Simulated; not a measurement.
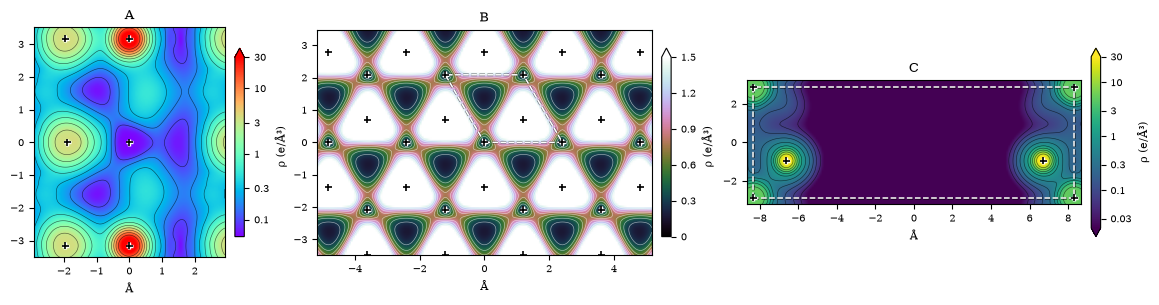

The valence charge density (pseudo) of 3 systems, each on a plane through atoms (crosses mark nuclei in the plane).

Theory: DFT r2SCAN, scalar-relativistic, plane waves, PAW.

System 1: BN, the (001) plane of the conventional cell. Space group P6₃/mmc; changed on purpose from its base cell (strain -0.0375 x Voigt [1, 1, 0, 0, 0, 0], atoms carried along); computed pressure about 32 GPa in this cell.

```cif
data_structure
_symmetry_space_group_name_H-M 'P 1'
_symmetry_Int_Tables_number 1
_cell_length_a 2.4101
_cell_length_b 2.4101
_cell_length_c 6.6612
_cell_angle_alpha 90.000
_cell_angle_beta 90.000
_cell_angle_gamma 120.000
_cell_volume 33.51
loop_
_atom_site_label
_atom_site_type_symbol
_atom_site_fract_x
_atom_site_fract_y
_atom_site_fract_z
_atom_site_occupancy
B1 B 0.33333 0.66667 0.25000 1
B2 B 0.66667 0.33333 0.75000 1
N1 N 0.33333 0.66667 0.75000 1
N2 N 0.66667 0.33333 0.25000 1
```

System 2: WSe2, the (110) plane of the conventional cell. Space group P3m1; a structure from a database of computed crystals, not necessarily the ambient phase; changed on purpose from its base cell (all W atoms moved -0.050 Å, as atom 1 along Cartesian [0 0 1]); not relaxed (largest force 1.5 eV/Å).

```
CELL_PARAMETERS angstrom
3.31436 0.00000 0.00000
-1.65718 2.87032 0.00000
0.00000 0.00000 16.65868
ATOMIC_POSITIONS crystal
W 0.00000 0.00000 0.99700
Se 0.33333 0.66667 0.09970
Se 0.33333 0.66667 0.90030
```

System 3: AlGa3N4, the (011) plane of the conventional cell. Space group Pm; a cell that goes back to a database of computed crystals (as listed there, or changed since), not necessarily the ambient phase.

```yaml
crystal:
  lattice:
    - [5.13892, 0.00000, 0.00002]
    - [0.00000, 3.16341, 0.00000]
    - [-0.00369, 0.00000, 5.47699]
  atoms:
    - { symbol: Al, position: [0.00058, 0.50000, 0.66730] }
    - { symbol: Ga, position: [0.49917, 0.50000, 0.33506] }
    - { symbol: Ga, position: [0.49925, 0.00000, 0.83146] }
    - { symbol: Ga, position: [0.99986, 0.00000, 0.16619] }
    - { symbol: N, position: [0.11941, 0.50000, 0.34060] }
    - { symbol: N, position: [0.11733, 0.00000, 0.82593] }
    - { symbol: N, position: [0.62024, 0.00000, 0.16619] }
    - { symbol: N, position: [0.63175, 0.50000, 0.66727] }
```

Match each panel to its system.

Panel A is system 3, AlGa3N4: the plane holds Al, Ga and N. Al–N (1.90 Å): ρ is about 0.7 e/Å³ halfway. Panel B is system 1, BN: the plane holds B and N. B–N (1.39 Å): the density is about 2.1 e/Å³ at the midpoint. Panel C is system 2, WSe2: the plane holds W and Se. W–Se (2.50 Å): ρ is about 0.59 e/Å³ halfway.

Wall-clock times: r2SCAN single point (2 runs, 3 to 4 atoms), 9.6 to 88 s each on one thread of Intel Xeon at 2.5 GHz (Skylake/Cascade Lake); r2SCAN cell relaxation (8 atoms), 2.4 min on 2 threads of Arm Neoverse V1. Launch command of the longest: `dft run input.yaml --threads 2 --pin off --max-ram 5120MiB --backend cpu --events-out ev --progress --plain --runs-dir out`. The times give a sense of scale, and aren't a controlled comparison. The hosts were shared, and the program was a development build.
